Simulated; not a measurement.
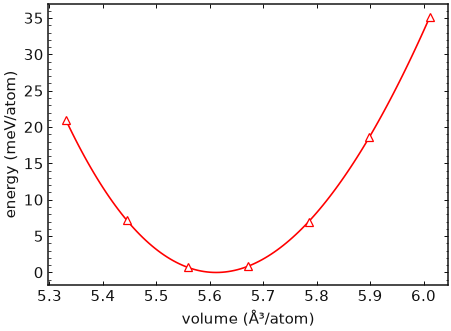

The figure shows the energy against volume.

Method: plane-wave DFT, no spin polarisation; energies at scaled volumes of the given cell, shape and fractions fixed, counted from the fit's minimum, third-order Birch-Murnaghan fit. Level: revPBE with D3(BJ).

> For which of these solids was it computed?
A. BP, F-43m (No. 216)
B. BAs, F-43m (No. 216)
C. C, Fd-3m (No. 227)

C, C: energy from 0.74 meV/atom to 35.14 meV/atom, V0 5.612 Å³/atom, B0 440 GPa. The others give: BP, energy from 0.17 meV/atom to 51.17 meV/atom, V0 11.27 Å³/atom, B0 175 GPa; BAs, energy from 0.03 meV/atom to 35.81 meV/atom, V0 13.33 Å³/atom, B0 142 GPa.

For BAs, limits of the calculation: the functional was run on potentials made for another functional.

For BP, limits of the calculation: the functional was run on potentials made for another functional.

For C, limits of the calculation: the functional was run on potentials made for another functional.

Time and hardware: 3 timed runs behind this (revPBE+D3(BJ) equation of state; inputs of 2 atoms) needed 5.4 to 9.7 s of wall time each, on 2 threads of AMD EPYC 7R43 (Zen 3) or Intel Xeon Platinum 8259CL (Skylake/Cascade Lake). The hosts were shared, so the times are rough. The program was a development build.
